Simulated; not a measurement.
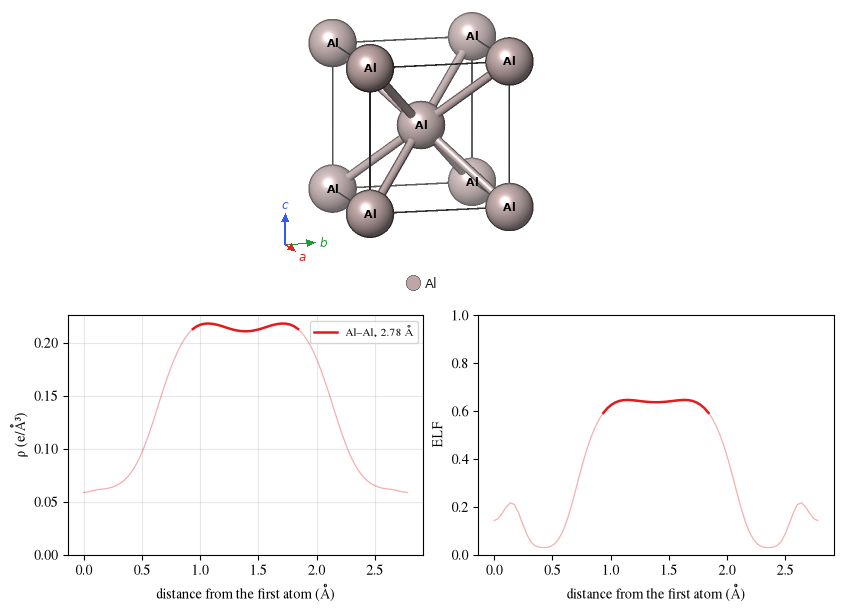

Figure. Al. Valence electron density and ELF along straight lines between neighbouring atoms. Thin, pale parts lie inside the atomic spheres. The structure is drawn too.

Space group I4/mmm; a structure from a database of computed crystals, not necessarily the ambient phase; changed on purpose from its base cell (strain +0.000 along x and y, +0.025 along z, atoms carried along); computed without spin polarisation.

All numbers below come from DFT r2SCAN, scalar-relativistic, plane waves, PAW.

Core electrons are frozen (PAW), and the valence fields are smoothed inside the atomic spheres.

What can be read from the curves?

Al–Al (2.78 Å): ρ at the midpoint is about 0.21 e/Å³; the ELF peaks at about 0.65 between the atoms.

Time and hardware: the r2SCAN single point behind this took 31 s of wall time on one thread of Intel Xeon at 2.5 GHz (Skylake/Cascade Lake), with a peak memory of 0.46 GiB. The host was shared with other jobs. The program was a development build.
